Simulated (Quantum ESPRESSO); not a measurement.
# A series of single points on MgTe

System: MgTe (P6₃mc, 4 atoms in the cell).
Method: Kohn-Sham DFT of a periodic cell, PBE, SSSP 1.3 efficiency PBE, no spin polarisation (Quantum ESPRESSO 7.5).

The 7 runs differ only in the geometry, by an even scaling of the cell at fixed fractional positions. The structure derives from an entry of the Crystallography Open Database.

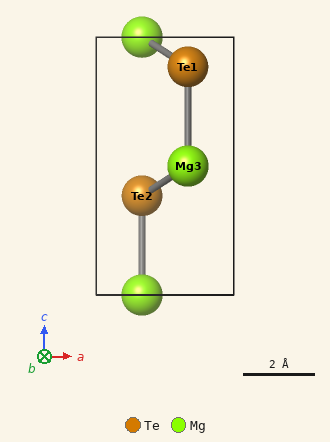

Figure 1. The structure of run 4 (ball-and-stick view of the cell of the calculation, along the b axis; atoms are numbered from 1 in the order of the input).

## Input of run 4
```
&CONTROL
  calculation = 'scf'
  prefix = 'pwscf'
  outdir = './tmp'
  pseudo_dir = './pseudo'
  tprnfor = .true.
  tstress = .true.
  disk_io = 'nowf'
/
&SYSTEM
  ibrav = 0
  nat = 4
  ntyp = 2
  ecutwfc = 55
  ecutrho = 440
  nbnd = 14
  occupations = 'smearing'
  smearing = 'fd'
  degauss = 0.00367493
/
&ELECTRONS
  conv_thr = 8d-10
  electron_maxstep = 120
  mixing_beta = 0.5
/
ATOMIC_SPECIES
Te   127.6000 Te_pbe_v1.uspp.F.UPF
Mg    24.3050 Mg.pbe-n-kjpaw_psl.0.3.0.UPF
CELL_PARAMETERS angstrom
   4.5200000000    0.0000000000    0.0000000000
  -2.2600000000    3.9144348251    0.0000000000
   0.0000000000    0.0000000000    7.3300000000
ATOMIC_POSITIONS crystal
Te     0.6666666667    0.3333333333    0.8850000000
Te     0.3333333333    0.6666666667    0.3850000000
Mg     0.6666666667    0.3333333333    0.5000000000
Mg     0.3333333333    0.6666666667    0.0000000000
K_POINTS automatic
7 7 4 0 0 0
```

Command:
```bash
OMP_NUM_THREADS=1 pw.x -in pw.in > pw.out
```

Run 2 differs from it as follows:
```diff
-   4.5200000000    0.0000000000    0.0000000000
-  -2.2600000000    3.9144348251    0.0000000000
-   0.0000000000    0.0000000000    7.3300000000
+   4.4589114304    0.0000000000    0.0000000000
+  -2.2294557152    3.8615305719    0.0000000000
+   0.0000000000    0.0000000000    7.2309338019
```

## Results, with one run withheld

```csv
run,volume per atom (Å³),"free energy per atom, from the lowest run given (meV)",pressure (GPa),gap on the mesh (eV)
1,30.477,60.17,5.40,2.85
2,31.126,?,?,?
3,31.774,25.36,3.27,2.65
4,32.423,14.03,2.35,2.56
5,33.071,6.24,1.51,2.47
6,33.720,1.66,0.76,2.38
7,34.368,0.00,0.07,2.29
```

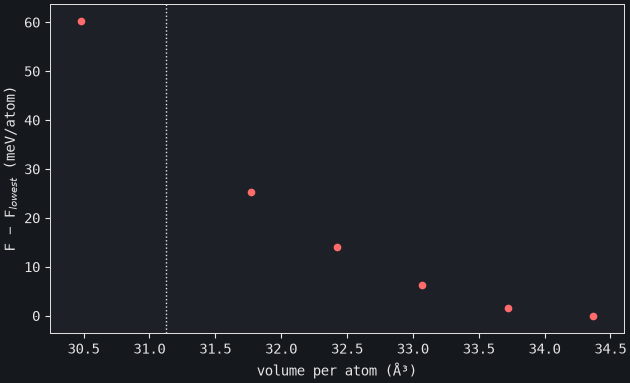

Figure 2. Free energy per atom of the runs given; the dotted line marks run 2.

Estimate the energy of run 2 from the others.

A cubic polynomial in V^(−2/3) (the Birch–Murnaghan form), fitted to the 6 runs given, misses them by at most 0.01 meV per atom. With x = V^(−2/3) − 0.09800 Å⁻², it reads F = 11.618 + 6592.8 x + 9.3624e+05 x² + 6.8672e+05 x³ (meV per atom). At run 2 it gives 40.59 meV per atom, and the run itself gives 40.60. The slope of the fit gives a pressure −dF/dV of 4.28 GPa there, and the run prints 4.28 GPa. The fit has no minimum inside this range. The gap on the mesh goes, without turning, from 2.85 eV in run 1 to 2.29 eV in run 7; run 2 has 2.75 eV. These are gaps of this functional on this mesh, which can miss the band edges; they aren't the measured gap.

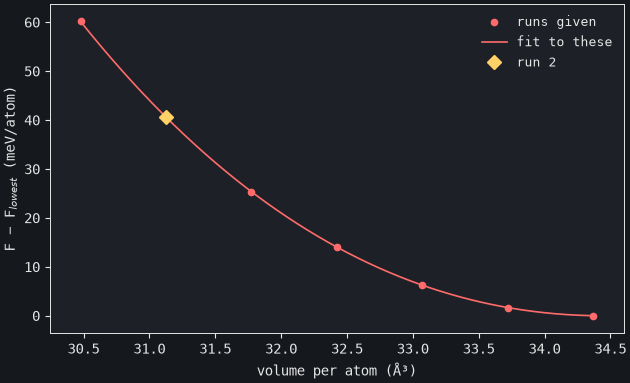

Figure 3. The fit and the withheld run.

## Some lines of the output (run 2)
```
[...]
     total energy              =    -120.46433472 Ry
     total energy              =    -120.47781211 Ry
     total energy              =    -120.47878310 Ry
     total energy              =    -120.47901436 Ry
     total energy              =    -120.47917019 Ry
     total energy              =    -120.47917196 Ry
     total energy              =    -120.47917162 Ry
     total energy              =    -120.47917186 Ry
     total energy              =    -120.47917188 Ry
     the Fermi energy is     4.5334 ev
!    total energy              =    -120.47917188 Ry
     The total energy is F=E-TS. E is the sum of the following terms:
     Computing stress (Cartesian axis) and pressure
          total   stress  (Ry/bohr**3)                   (kbar)     P=       42.82
```

Run times: 7 timed runs behind this (PBE single point; inputs of 4 atoms) needed 53 to 68 s of wall time each (median 63 s), on one thread of Arm Neoverse V1. The hosts were shared with other jobs.
